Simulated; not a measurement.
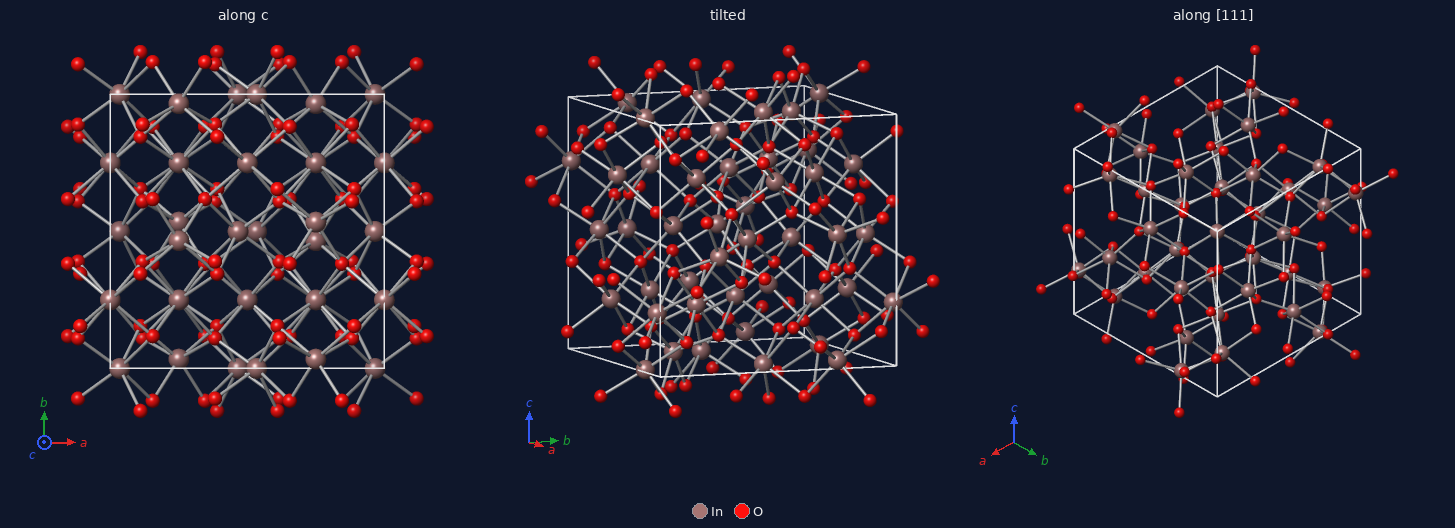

A ball-and-stick rendering, viewed along the c axis, slightly off an axis and along [111]. The edges of the conventional unit cell are marked. Some neighbours outside the box are added.

Cell: a = 10.18 Å, b = 10.18 Å, c = 10.18 Å, α = 90.00°, β = 90.00°, γ = 90.00°.

The composition is In2O3.

Q: Identify the Bravais lattice.

A: Body-centred cubic.

Q: What is In bonded to?

A: Six O at about 2.1 to 2.2 Å.

Q: What lies around O?

A: Four In in a distorted tetrahedral arrangement at about 2.1 to 2.2 Å.

Q: Is the bonded network molecular, chain-like, layered or three-dimensional?

A: The bonds build a three-dimensional framework.

Origin of the cell: a structure listed in the Materials Project. Earlier steps of the study may have refined or changed the cell and positions. A calculation with the program used it as input.

At this level of theory the cell isn't at rest (compressed, at 5 GPa), so its distances can differ from those at equilibrium, the more so the softer the solid.

The PBE single point behind this (40 atoms in its input) took 54 s on one thread of Intel Xeon Platinum 8259CL (Skylake/Cascade Lake), with a peak memory of 1.4 GiB. The host was shared with other jobs. The program was a development build.
